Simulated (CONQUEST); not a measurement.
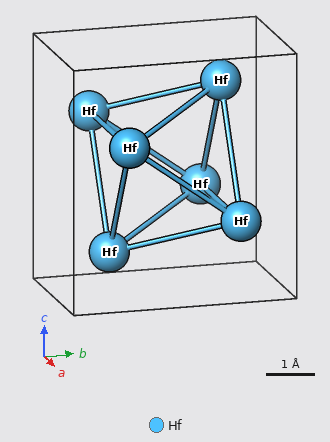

**Figure 1.** The structure as given in the input (ball-and-stick view of the cell of the calculation, seen slightly off an axis).

Hf: density-of-states run

Hf (4 atoms in the cell), computed with Kohn-Sham DFT of a periodic cell, B86bPBE, PseudoDojo NC PBE, no spin polarisation (CONQUEST 1.3).

The structure derives from an entry of the Crystallography Open Database. It belongs to a series of runs on one base structure; here: volume scaled by 0.92.

### Input
```
IO.Title Hf
IO.Coordinates coords.dat
IO.FractionalAtomicCoords F
IO.Iprint 2
IO.Iprint_init 1
General.NumberOfSpecies 1
General.PseudopotentialType hamann
General.DistanceUnits A
General.FunctionalType -105130
General.DifferentFunctional T
AtomMove.TypeOfRun static
AtomMove.FullStress T
Grid.GridCutoff 120
DM.SolutionMethod diagon
Diag.MPMesh T
Diag.GammaCentred T
Diag.MPMeshX 6
Diag.MPMeshY 4
Diag.MPMeshZ 4
Diag.kT 0.00367493
minE.SCTolerance 1e-6
SC.MaxIters 100
IO.AtomChargeOutput T
IO.writeDOS T
IO.write_proj_DOS T
%block ChemicalSpeciesLabel
1 178.490 Hf
%endblock
```

Run on 1 thread of Intel Xeon (Sapphire Rapids), 192 GiB of memory available, shared host.

Launch command:
```bash
Conquest, then PostProcessCQ with the Process lines added to Conquest_input
```

### What the program printed
```
Simulation cell dimensions:     3.1091 A  x     4.9192 A  x     5.3851 A

      Atomic coordinates (A )
         Atom         X         Y         Z  Species
            1    0.0000    6.9719    3.3921        1
            2    2.9376    6.9719    8.4803        1
            3    0.0000    2.3240    6.7842        1
            4    2.9376    2.3240    1.6961        1

         Monkhorst-Pack mesh:   6 x   4 x   4 gamma-centred
        This calculation includes non-local pseudopotentials,
         with a maximum core radius of      8.28664387

    Job title: Hf
    Job to be run: static calculation

    Ground state search:
      Support functions represented with PAO basis
      1:1 PAO to SF mapping
      Non-spin-polarised electrons
      Solving for the K matrix using diagonalisation
      Using Fermi-Dirac smearing

    Integration grid size:     32 x   48 x   60

    Integration grid spacing:  0.097 A  x 0.102 A  x 0.090 A

    Number of species:  1
    --------------------------------------------------------
    |   #  mass (au)  Charge (e)  SF Rad (A )  NSF  Label  |
    --------------------------------------------------------
    |   1    178.490      12.000        4.509   19  Hf     |
    --------------------------------------------------------
          SCF tolerance:                 0.00000100
          SCF iterations:               100

    LibXC version:  6. 2. 2
    Using the GGA functional Becke 86 with modified gradient correction
    Using the GGA functional Perdew, Burke & Ernzerhof

           radial cut-off to be used is taken to be max PAO cut-off radius for this species:    8.286644

           greatest ang. mom. for making density from PAOs:  2
    Minimum blocs/proc is     1440. Maximum blocs/proc is     1440
    set_atom_dens: In set_atomic_density, electrons :      48.000000000000
 matrix_size & matrix_size_padH =           76          76

    Screened ion int: energy:    -148.934259639104 Ha

    new_SC_potl: Starting.  Tolerance:  0.10000E-05

    PulayMixSC: Starting Pulay mixing, A_up =  0.500 A_dn =  0.500
    PulayMixSC: Spin non-polarised calculation.
          Harris-Foulkes Energy            :      -225.786559047256560 Ha
          GroundState Energy (E-(1/2)TS)   :      -225.788399686314904 Ha
          Free Energy (E-TS)               :      -225.790240325373247 Ha
          DFT Total Energy                 :      -225.761781196684183 Ha
          Total number of electrons        :        48.000000000002387
    PulayMixSC: Pulay iteration     1 residual:              0.17775E-02
          Harris-Foulkes Energy            :      -225.770959131367988 Ha
          GroundState Energy (E-(1/2)TS)   :      -225.772906346066719 Ha
          Free Energy (E-TS)               :      -225.774853560765422 Ha
          DFT Total Energy                 :      -225.769071644065320 Ha
          Total number of electrons        :        48.000061353380403
    PulayMixSC: Pulay iteration     2 residual:              0.65752E-03
          Harris-Foulkes Energy            :      -225.769551545420484 Ha
          GroundState Energy (E-(1/2)TS)   :      -225.771557447753366 Ha
          Free Energy (E-TS)               :      -225.773563350086221 Ha
          DFT Total Energy                 :      -225.769532876890082 Ha
          Total number of electrons        :        48.000105309328781
    PulayMixSC: Pulay iteration     3 residual:              0.15377E-03
          Harris-Foulkes Energy            :      -225.769536312488242 Ha
          GroundState Energy (E-(1/2)TS)   :      -225.771543986517230 Ha
          Free Energy (E-TS)               :      -225.773551660546190 Ha
          DFT Total Energy                 :      -225.769536072566893 Ha
          Total number of electrons        :        48.000120003676976
    PulayMixSC: Pulay iteration     4 residual:              0.10448E-04
          Harris-Foulkes Energy            :      -225.769536714809647 Ha
          GroundState Energy (E-(1/2)TS)   :      -225.771544248410038 Ha
          Free Energy (E-TS)               :      -225.773551782010401 Ha
          DFT Total Energy                 :      -225.769536677091708 Ha
          Total number of electrons        :        48.000121719611741
    PulayMixSC: Pulay iteration     5 residual:              0.27492E-05
          Harris-Foulkes Energy            :      -225.769537028086148 Ha
          GroundState Energy (E-(1/2)TS)   :      -225.771544298541841 Ha
          Free Energy (E-TS)               :      -225.773551568997533 Ha
          DFT Total Energy                 :      -225.769537024626231 Ha
          Total number of electrons        :        48.000122104597700
    PulayMixSC: Pulay iteration     6 residual:              0.89903E-06
    PulayMixSC: Reached SCF tolerance of  0.89903E-06 after      6 iterations
      | Number of electrons      =        48.000122
      |* band energy as 2Tr[K.H] =       -57.500100543066594 Ha
      |  screened ion-ion energy =      -148.934259639103516 Ha
      |  Ha correction           =         1.267057157573126 Ha
      |  XC correction           =       -20.602208089112182 Ha
      | GS Energy as E-(1/2)TS   =      -225.771544298541841 Ha
      | Free Energy as E-TS      =      -225.773551568997533 Ha
      |* Harris-Foulkes energy   =      -225.769537028086148 Ha
      |* DFT total energy        =      -225.769537024626231 Ha
      |  estimated accuracy      =        -0.000000003459917 Ha
    get_E_and_F: Change in energy during last step of electronic optimisation: -0.31328E-06

    BIBLIOGRAPHY: Please consider citing the following references in the conquest.bib file

    CONQUEST:         Bowler2002pt, Miyazaki2004, Nakata2020
    Basis:            Bowler2019
    DM:               Bowler:2006xr
    Pseudopotentials: Hamann2013, Bowler2019
    XC references from LibXC:
      A. D. Becke.,  J. Chem. Phys. 84, 4524 (1986)
      J. P. Perdew, K. Burke, and M. Ernzerhof.,  Phys. Rev. Lett. 77, 3865 (1996)

    Warnings written to file Conquest_warnings; please check
```

### File PostProcessCQ.log
```
CONQUEST charge density conversion and STM image simulation

D. R. Bowler (UCL) and A. Nakata (NIMS)

  Creating projected density of states (pDOS); also generating DOS

  Calculating density of states (DOS)
    Reading k-points from eigenvalues file, not setting from input file
    Fermi level:     -0.23221 Ha   (=    -6.319 eV)
  Reading bands between   -0.100E+13Ha and    0.100E+13Ha
  Bands     1 to    76 were written out by CONQUEST
  DOS lower limit set by user:     -0.68220 Ha
  DOS upper limit set by user:      0.11780 Ha
  Sigma set by user:     0.005000 Ha
  Dividing DOS into   301 bins of width     0.002800 Ha
 iDOS_low is    16.000000015999827
  DOS between      -0.702 Ha and Ef integrates to       16.000 electrons
  DOS between      -0.702 Ha and       0.138 Ha integrates to       48.801 electrons

  Calculating projected density of states (DOS)
    Resolving in l
    Producing pDOS for all atoms in cell
  Opening block file: hilbert_make_blk.dat
  Original run on        1 processors
  Results of integrating pDOS between      -0.702 and       0.138 Ha (electrons per atom).
       Atom       Total        l=0        l=1        l=2
          1       4.000      0.581      0.445      2.974
          2       4.000      0.581      0.445      2.974
          3       4.000      0.581      0.445      2.974
          4       4.000      0.581      0.445      2.974
  Integrated pDOS:      16.000 electrons
```

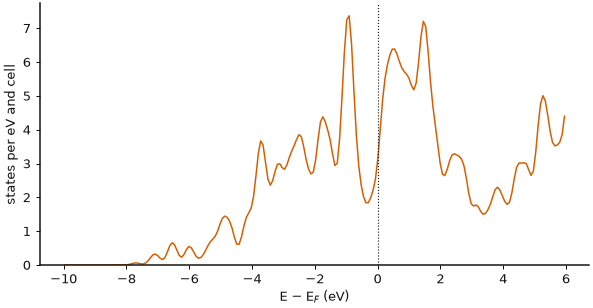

**Figure 2.** Density of states from the levels on the mesh of the run, whose fine structure reflects that mesh, with energies from the Fermi level of the run. At the top of the window the curve may fall because the computed bands end.

### Results in brief

- outcome: converged
- space group (tolerance 0.01 Å): P6₃/mmc (194)
- electrons treated: 48
- free energy: −6143.6113 eV
- Fermi energy of the self-consistent step: −6.319 eV
- gap on the k-point mesh: none (metallic)
- wall time: 59 s
- peak memory: 0.97 GiB

Further notes kept with the run: read_and_write: Functional in input file differs to pseudopotential but proceeding: -105130 101. Points of doubt noted for this run: output prints bohr positions as angstrom; potential of other functional. Spin–orbit coupling is left out, which matters for Hf.
